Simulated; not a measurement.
**AlN: single-point calculation (part 2 of 2)**

The same run, continued: AlN (slab, 32 atoms in the cell); DFT PBE+D3(BJ), scalar-relativistic, plane waves, PAW, no spin polarisation; cutoff 420 eV, 3×3×1 k-mesh, Gaussian smearing of 0.05 eV. The structure derives from an entry of the Crystallography Open Database. It belongs to a series of runs on one base structure; here: the slab at its places in the relaxed adsorbed structure.

### Output, continued
```
--- Forces (eV/Å), atoms counted from 1 ---
  atom   1  N      0.01498114     0.02459658     2.07831295
  atom   2  N     -0.00084411    -0.02020135     2.10405729
  atom   3  N     -0.01693873     0.02938540     2.08297237
  atom   4  N      0.00315753    -0.03197205     2.07638290
  atom   5  Al    -0.00049673    -0.01553296    -2.88196841
  atom   6  Al     0.00383781     0.01467674    -2.94050327
  atom   7  Al    -0.00058676    -0.01448505    -2.77275730
  atom   8  Al    -0.00249483     0.01621499    -2.95989078
  atom   9  N     -0.00653529    -0.08430989     2.35738022
  atom  10  N      0.03789442     0.08400386     2.48678669
  atom  11  N     -0.00261263    -0.10230721     2.05288036
  atom  12  N     -0.02969064     0.09576298     2.53515957
  atom  13  Al    -0.22524892    -0.18520060    -1.67484282
  atom  14  Al     0.05331108     0.03436651    -1.44820568
  atom  15  Al     0.20312306    -0.21049742    -1.69816239
  atom  16  Al    -0.03318166     0.35707156    -1.39930164
  atom  17  N      0.01654176    -0.00703886    -0.00202250
  atom  18  N     -0.03506485    -0.00437839    -0.06582722
  atom  19  N     -0.01627480     0.00102724     0.03647134
  atom  20  N      0.00907672    -0.02425462    -0.07383849
  atom  21  Al    -0.00724747    -0.00958542    -0.28224647
  atom  22  Al    -0.02164041     0.01421896    -0.01370547
  atom  23  Al     0.01697934    -0.03004090    -0.10388980
  atom  24  Al    -0.00866562     0.00481641    -0.10635438
  atom  25  N     -0.05210790     0.01274147     0.05655352
  atom  26  N     -0.17985074     0.02531597    -0.30504049
  atom  27  N      0.11859797    -0.07747388    -0.29572372
  atom  28  N     -0.05481556    -0.07188986     0.03141481
  atom  29  Al     0.41155545     0.37175940     0.19526873
  atom  30  Al     0.09711866    -0.16255988     0.21601422
  atom  31  Al    -0.18001195     0.11639668     0.36670495
  atom  32  Al    -0.11184834    -0.15062494     0.34787416
  max |Σ_I F_I| component: 4.67e-5 eV/Å
--- Band table (eV; the first three rows and the last of 5) ---
  k-point 0: bands = ["-18.6240", "-17.4458", "-16.8569", "-16.8238", "-16.7641", "-16.3847", "-16.3658", "-16.3160", "-16.2209", "-14.9996", "-14.9585", "-14.8447", "-13.6017", "-12.3899", "-12.3884", "-12.3857", "-9.4597", "-9.3236", "-9.2464", "-8.8541", "-8.7992", "-8.5508", "-8.4717", "-7.3415", "-7.2968", "-7.2579", "-6.5872", "-6.2757", "-6.1573", "-6.0824", "-5.7397", "-5.6868", "-5.4958", "-5.1538", "-5.1461", "-5.1448", "-5.1002", "-5.0531", "-5.0248", "-4.8483", "-4.7877", "-4.7314", "-4.5594", "-4.4838", "-4.4809", "-4.1752", "-4.1629", "-3.5211", "-3.4944", "-3.4904", "-3.4058", "-3.3965", "-3.3260", "-2.6308", "-2.6257", "-1.4712", "-1.0530", "-1.0494", "-1.0484", "-0.9677", "-0.5832", "-0.5785", "-0.5744", "-0.2731", "-0.2731", "0.2718", "0.8183", "0.9827", "1.7523", "1.9192", "2.0355", "2.1500", "2.6227", "2.7267", "2.7788", "3.0311", "3.1654", "3.2455", "3.4072", "3.7969", "4.0092", "4.4226", "4.7392", "4.7625", "4.9358", "5.1867", "5.4054", "5.4773", "6.0557", "6.1415", "6.1954", "6.3468", "6.4155", "6.5656", "6.7218", "6.9140"]
  k-point 1: bands = ["-18.3121", "-17.4152", "-17.1664", "-16.8871", "-16.8700", "-16.5954", "-16.3633", "-16.2882", "-15.9679", "-15.3206", "-15.0069", "-14.8805", "-13.3378", "-12.7355", "-12.3961", "-12.3916", "-8.9867", "-8.7482", "-8.6474", "-8.4132", "-8.1990", "-8.1645", "-7.9203", "-7.3164", "-7.1583", "-6.9868", "-6.6558", "-6.5736", "-6.5036", "-6.1770", "-6.1270", "-6.0227", "-5.7803", "-5.7318", "-5.5674", "-5.5511", "-5.2844", "-5.0662", "-4.9358", "-4.9251", "-4.8092", "-4.7320", "-4.7060", "-4.6221", "-4.4483", "-4.3405", "-4.3279", "-4.2734", "-4.1993", "-3.7466", "-3.3183", "-3.1694", "-3.1488", "-3.0132", "-2.8607", "-1.8062", "-1.8009", "-1.4898", "-0.9718", "-0.8728", "-0.8244", "-0.6260", "-0.4857", "-0.4320", "-0.4275", "0.4868", "0.7032", "1.3558", "2.3382", "2.5652", "2.6153", "2.7977", "3.1889", "3.3544", "3.5483", "3.6052", "3.7467", "3.9250", "3.9950", "4.2518", "4.7450", "4.8192", "5.0865", "5.1321", "5.2925", "5.4646", "5.5995", "5.8459", "5.9214", "6.0187", "6.1595", "6.2759", "6.3000", "6.3441", "6.5043", "6.5502"]
  k-point 2: bands = ["-18.2959", "-17.4757", "-17.1839", "-16.8426", "-16.8205", "-16.5974", "-16.3646", "-16.3198", "-15.9619", "-15.3366", "-14.9723", "-14.9024", "-13.3377", "-12.7354", "-12.3946", "-12.3931", "-8.9636", "-8.8206", "-8.5039", "-8.4146", "-8.3477", "-8.1484", "-7.8903", "-7.2765", "-7.1149", "-6.9833", "-6.7566", "-6.4998", "-6.4656", "-6.2241", "-6.1918", "-6.0571", "-5.7845", "-5.7499", "-5.6776", "-5.3545", "-5.2553", "-5.0929", "-4.9758", "-4.8854", "-4.8053", "-4.7663", "-4.7059", "-4.5954", "-4.4267", "-4.3709", "-4.3369", "-4.2649", "-4.2152", "-3.7408", "-3.3053", "-3.1728", "-3.1454", "-3.0088", "-2.8713", "-1.8041", "-1.8025", "-1.4897", "-0.9311", "-0.8729", "-0.7792", "-0.6321", "-0.4858", "-0.4295", "-0.4289", "-0.0066", "1.1584", "1.4166", "2.2794", "2.5379", "2.7169", "2.8939", "3.0852", "3.3989", "3.5063", "3.5503", "3.7711", "3.8769", "4.0302", "4.2593", "4.8245", "5.0282", "5.0883", "5.1170", "5.2150", "5.4878", "5.5483", "5.6843", "5.9050", "5.9756", "6.0723", "6.1546", "6.3054", "6.3374", "6.4308", "6.6376"]
  k-point 4: bands = ["-18.2979", "-17.4645", "-17.1858", "-16.8732", "-16.8020", "-16.6014", "-16.3493", "-16.3260", "-15.9619", "-15.3344", "-14.9820", "-14.8949", "-13.3377", "-12.7354", "-12.3948", "-12.3929", "-8.9828", "-8.8103", "-8.5125", "-8.4083", "-8.3424", "-8.1344", "-7.9053", "-7.2609", "-7.1244", "-6.9858", "-6.7470", "-6.5044", "-6.4684", "-6.2330", "-6.1811", "-6.0697", "-5.8020", "-5.7216", "-5.6830", "-5.3533", "-5.2650", "-5.0841", "-4.9799", "-4.8754", "-4.8092", "-4.7413", "-4.6848", "-4.6145", "-4.4325", "-4.3651", "-4.3415", "-4.2654", "-4.2252", "-3.7409", "-3.3067", "-3.1794", "-3.1398", "-3.0097", "-2.8701", "-1.8045", "-1.8022", "-1.4897", "-0.9330", "-0.8728", "-0.7867", "-0.6313", "-0.4858", "-0.4295", "-0.4290", "0.0065", "1.1855", "1.3511", "2.3053", "2.5224", "2.7381", "2.8672", "3.0955", "3.4146", "3.4954", "3.5659", "3.8019", "3.8559", "4.0172", "4.2619", "4.8276", "5.0142", "5.0895", "5.1029", "5.1853", "5.5020", "5.5793", "5.6783", "5.8730", "5.9709", "6.0900", "6.1494", "6.2892", "6.3448", "6.4279", "6.6367"]
```

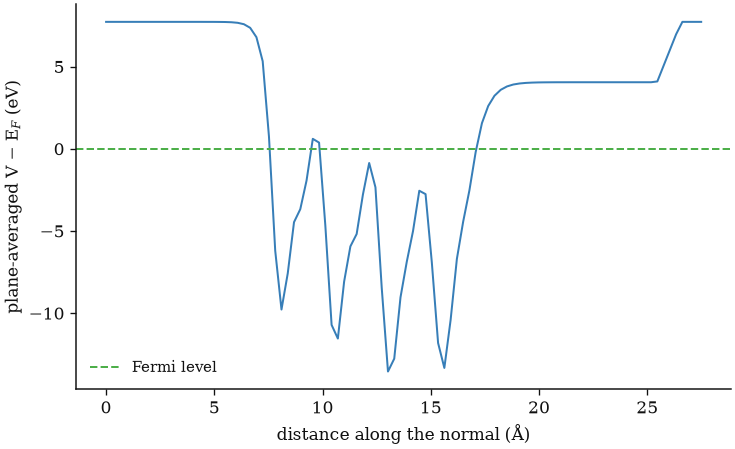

Figure 1. Plane average of the electrostatic potential energy of an electron across the cell, from the Fermi level. The vacuum level lies 4.05 eV above the Fermi level on the upper side and 7.72 eV on the lower.

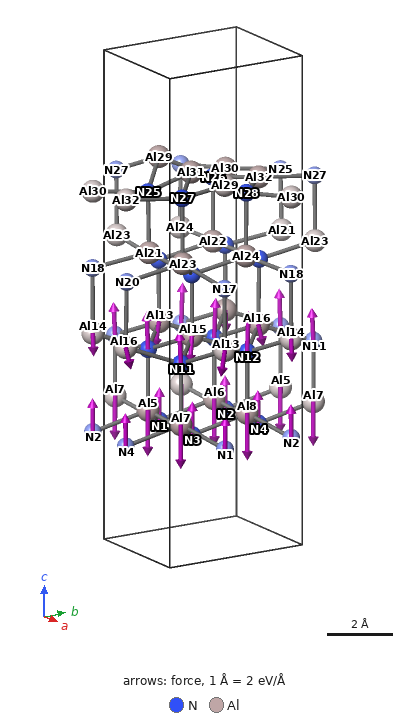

Figure 2. Forces on the atoms as pink arrows (ball-and-stick view of the cell of the calculation, with the vacuum cut short, seen slightly off an axis; neighbours outside the cell are drawn fainter; atoms are numbered from 1 in the order of the input); the smallest are left out. The largest act on Al8 (2.96 eV/Å); Al6 (2.94 eV/Å); Al5 (2.88 eV/Å); Al7 (2.77 eV/Å), among others. The geometry is not a stationary point of this energy.

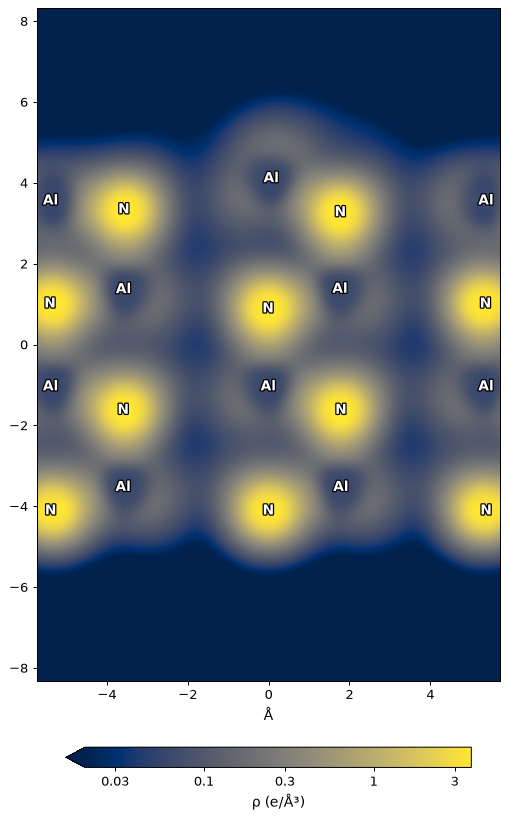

Figure 3. Valence pseudo-density on the (110) plane of the calculation cell, a cut from vacuum to vacuum. The plane passes through N and Al nuclei. Al–N (1.83 Å): ρ at the midpoint is about 0.77 e/Å³. Al–N (1.85 Å): the density is about 0.73 e/Å³ at the midpoint. Al–N (1.89 Å): ρ is about 0.69 e/Å³ halfway. Al–N (1.92 Å): ρ is about 0.63 e/Å³ halfway. Al–N (2.04 Å): ρ is about 0.5 e/Å³ halfway. The density dies away to nearly zero in the vacuum. The fields are those of the smooth PAW valence density.

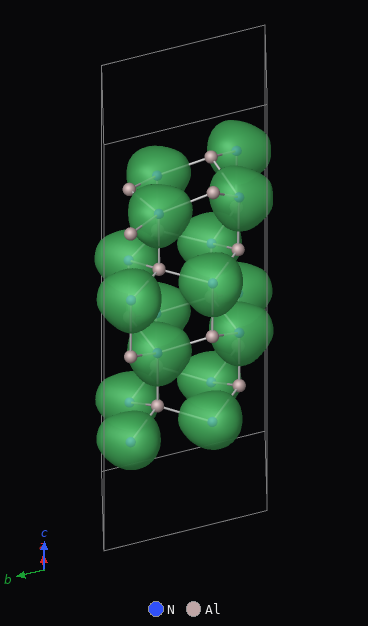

Figure 4. Isosurface of the valence electron density at 0.4 e/Å³ (green), seen at an oblique angle. Sticks mark near contacts. At this value the density breaks into separate islands; it holds about 65 % of the electrons treated as valence. On the grid the lowest density along these lines, outside the cores, is 0.65 e/Å³ (Al–N, 1.80 Å), 0.6 e/Å³ (Al–N, 1.85 Å), 0.57 e/Å³ (Al–N, 1.89 Å) and 0.52 e/Å³ (Al–N, 1.94 Å).

The PBE+D3(BJ) single point behind this (32 atoms in its input) took 43 s of wall time on 2 threads of Arm Neoverse V2, with a peak memory of 1.3 GiB. Command: `dft run input.yaml --threads 2 --pin off --max-ram 6144MiB --backend cpu --events-out ev --progress --plain --runs-dir out`. The host was shared, and the program was a development build.
